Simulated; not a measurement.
```
Cs Na Sc Cl
1.0
    10.66494    0.00000    0.00000
     0.00000   10.66494    0.00000
     0.00000    0.00000   10.66494
Cs Na Sc Cl
8 4 4 24
Direct
  0.75000 0.25000 0.25000
  0.25000 0.75000 0.25000
  0.25000 0.25000 0.75000
  0.75000 0.75000 0.75000
  0.25000 0.25000 0.25000
  0.75000 0.75000 0.25000
  0.75000 0.25000 0.75000
  0.25000 0.75000 0.75000
  0.50000 0.00000 0.00000
  0.00000 0.50000 0.00000
  0.00000 0.00000 0.50000
  0.50000 0.50000 0.50000
  0.00000 0.00000 0.00000
  0.50000 0.50000 0.00000
  0.50000 0.00000 0.50000
  0.00000 0.50000 0.50000
  0.23527 0.00000 0.00000
  0.73527 0.50000 0.00000
  0.73527 0.00000 0.50000
  0.23527 0.50000 0.50000
  0.00000 0.00000 0.23527
  0.50000 0.50000 0.23527
  0.50000 0.00000 0.73527
  0.00000 0.50000 0.73527
  0.76473 0.00000 0.00000
  0.26473 0.50000 0.00000
  0.26473 0.00000 0.50000
  0.76473 0.50000 0.50000
  0.00000 0.23527 0.00000
  0.50000 0.73527 0.00000
  0.50000 0.23527 0.50000
  0.00000 0.73527 0.50000
  0.50000 0.26473 0.00000
  0.00000 0.76473 0.00000
  0.00000 0.26473 0.50000
  0.50000 0.76473 0.50000
  0.50000 0.00000 0.26473
  0.00000 0.50000 0.26473
  0.00000 0.00000 0.76473
  0.50000 0.50000 0.76473
```

Space group Fm-3m. The cell comes from a database of computed structures, not from a measurement.

Method: DFT PBE, scalar-relativistic, plane waves, PAW.

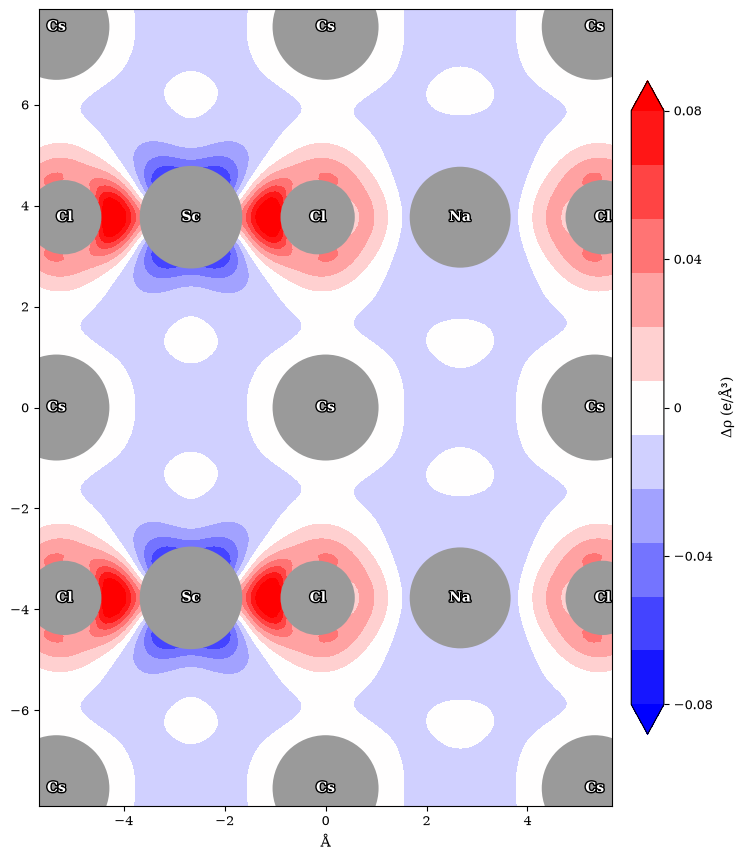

Cs$_{2}$NaScCl$_{6}$. Density of the crystal less the sum of free-atom densities: a map on the (101) plane of the conventional cell, with grey discs over the atomic cores. Cores are masked to 1.0 Å (Cs), 1.0 Å (Na), 1.0 Å (Sc) and 0.7 Å (Cl).

Core electrons are frozen (PAW), so the fields are smoothed inside the atomic spheres.

**Describe the bonding charge.**

Cl–Sc (2.51 Å): Δρ is +0.08 e/Å³ at the midpoint. Cl–Na (2.82 Å): Δρ is +0.006 e/Å³ at the midpoint, so little or no bond charge builds up halfway. Over the whole cell, outside the masked cores, the largest gain, 0.11 e/Å³, lies 0.9 Å from a chlorine nucleus and 1.6 Å from a scandium one, and the largest loss lies at the edge of the masked core of Sc. The rearranged charge, half the integral of |Δρ|, is about 0.17 e an atom. Bader charges: Cs +0.88, Na +0.88, Sc +1.95 and Cl −0.76 e.

Timing: the run behind this (10 atoms in its input) took 49 s (wall time) on 2 threads of Arm Neoverse N1, with a peak memory of 0.63 GiB. Launch command: `dft run input.yaml --threads 2 --pin off --max-ram 4096MiB --backend cpu --events-out ev --progress --plain --runs-dir out`. The host was shared, so the time is rough. The program was a development build.
